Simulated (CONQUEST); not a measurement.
## A series of single points on SnSeS

System: SnSeS (P3m1, 6 atoms in the cell).
Method: Kohn-Sham DFT of a periodic cell, BP86, PseudoDojo NC PBE, no spin polarisation (CONQUEST 1.3).

The 7 runs differ only in the geometry, by an even scaling of the cell at fixed fractional positions. The structure derives from a Materials Project entry.

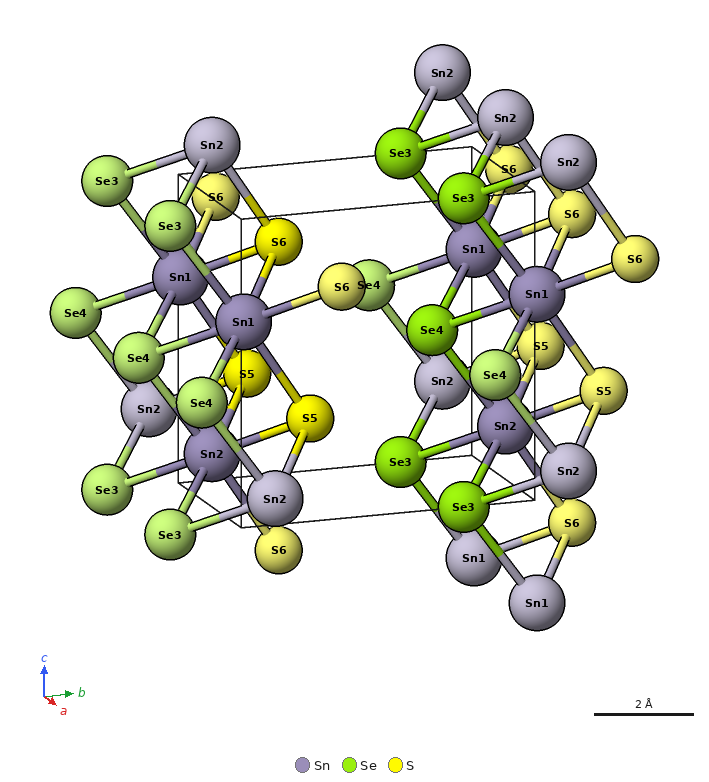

Figure 1. The structure of run 4 (ball-and-stick view of the cell of the calculation, seen slightly off an axis; neighbours outside the cell are drawn fainter; atoms are numbered from 1 in the order of the input).

**Input of run 4**
```
IO.Title SnSeS
IO.Coordinates coords.dat
IO.FractionalAtomicCoords T
IO.Iprint 2
IO.Iprint_init 1
General.NumberOfSpecies 3
General.PseudopotentialType hamann
General.FunctionalType -106132
General.DifferentFunctional T
AtomMove.TypeOfRun static
AtomMove.FullStress T
Grid.PointsAlongX 32
Grid.PointsAlongY 60
Grid.PointsAlongZ 60
DM.SolutionMethod diagon
Diag.MPMesh T
Diag.GammaCentred T
Diag.MPMeshX 5
Diag.MPMeshY 3
Diag.MPMeshZ 3
Diag.kT 0.00183747
minE.SCTolerance 1e-6
SC.MaxIters 100
IO.AtomChargeOutput T
%block ChemicalSpeciesLabel
1 118.710 Sn
2 78.960 Se
3 32.070 S
%endblock
```

Command:
```bash
Conquest
```

Lattice vectors (Å) and fractional positions of run 4:
```
   3.760203    0.000000    0.000000
   0.000000    6.364025    0.000000
   0.000000    0.000000    6.512862
Sn  0.000000  0.007646  0.666667
Sn  0.500000  0.007646  0.166667
Se  0.000000  0.757710  0.000000
Se  0.500000  0.757710  0.500000
S   0.000000  0.234645  0.333333
S   0.500000  0.234645  0.833333
```

Run 3 has the same physical settings and fractional positions; its lattice vectors (Å) are:
```
   3.734966    0.000000    0.000000
   0.000000    6.321312    0.000000
   0.000000    0.000000    6.469150
```

**Results, with one run withheld**

| run | volume per atom (Å³) | free energy per atom, from the lowest run given (meV) | pressure (GPa) | gap on the mesh (eV) |
| --- | --- | --- | --- | --- |
| 1 | 24.417 | 76.61 | 9.08 | 1.06 |
| 2 | 24.936 | 50.57 | 7.01 | 1.02 |
| 3 | 25.456 | ? | ? | ? |
| 4 | 25.975 | 16.35 | 3.72 | 0.95 |
| 5 | 26.495 | 6.69 | 2.24 | 0.92 |
| 6 | 27.015 | 1.39 | 1.01 | 0.88 |
| 7 | 27.534 | 0.00 | −0.19 | 0.85 |

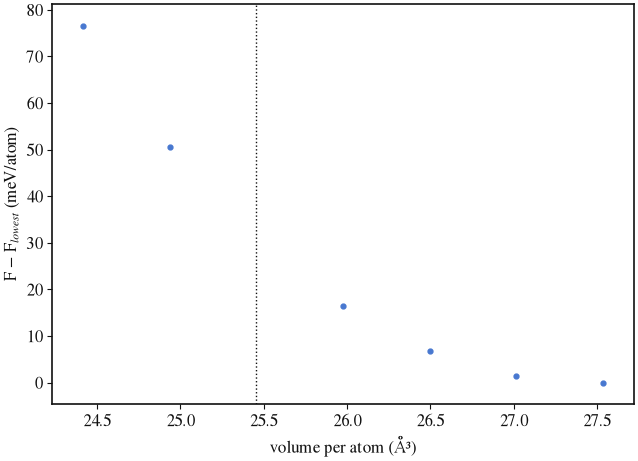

Figure 2. Free energy per atom of the runs given; the dotted line marks run 3.

Fit the runs given and predict run 3.

A cubic polynomial in V^(−2/3) (the Birch–Murnaghan form), fitted to the 6 runs given, misses them by at most 0.05 meV per atom. With x = V^(−2/3) − 0.11387 Å⁻², it reads F = 15.179 + 7558 x + 9.5867e+05 x² + 4.9247e+06 x³ (meV per atom). At run 3 it gives 30.71 meV per atom, and the run itself gives 30.89. The slope of the fit gives a pressure −dF/dV of 5.26 GPa there, and the run prints 5.25 GPa. The fit has its minimum at 27.485 Å³ per atom, where V d²F/dV² gives 56.1 GPa. Cell shape and fractional positions are held, so this is the stiffness under even scaling; the relaxed bulk modulus wasn't computed and can be far lower in a crystal of layers, chains or molecules like this one. The gap on the mesh goes, without turning, from 1.06 eV in run 1 to 0.85 eV in run 7; run 3 has 0.98 eV. These are gaps of this functional on this mesh, which can miss the band edges; they aren't the measured gap.

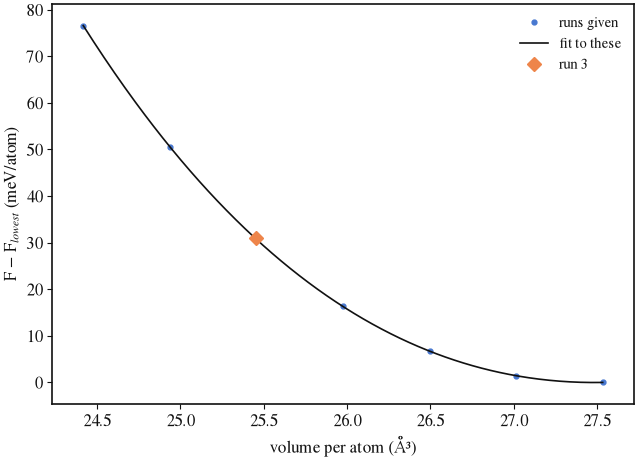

Figure 3. The fit and the withheld run.

**Some lines of the output (run 3)**
```
[...]
          DFT Total Energy                 :      -422.653482097714516 Ha
          Free Energy (E-TS)               :      -422.655892572699543 Ha
          DFT Total Energy                 :      -422.655635293584680 Ha
          Free Energy (E-TS)               :      -422.655817391691642 Ha
          DFT Total Energy                 :      -422.655814501114435 Ha
          Free Energy (E-TS)               :      -422.655816125802630 Ha
          DFT Total Energy                 :      -422.655815636280465 Ha
          Free Energy (E-TS)               :      -422.655816131459630 Ha
          DFT Total Energy                 :      -422.655815796256775 Ha
          Free Energy (E-TS)               :      -422.655816073581263 Ha
          DFT Total Energy                 :      -422.655815881961985 Ha
      | Free Energy as E-TS      =      -422.655816073581263 Ha
      |* DFT total energy        =      -422.655815881961985 Ha
    force: Average pressure:      5.25381531 GPa
```

Notes: Also noted for this run: read_and_write: Functional in input file differs to pseudopotential but proceeding: -106132 101. Points of doubt noted for this run: potential of other functional. With a small basis of atomic orbitals these values can differ much from converged plane-wave results.

Cost: 7 timed runs behind this (BP86 equation of state) took 21 to 22 s of wall time each (median 22 s), on one thread of AMD EPYC 9R45 (Zen 5). The hosts were shared with other jobs, which can slow a run.
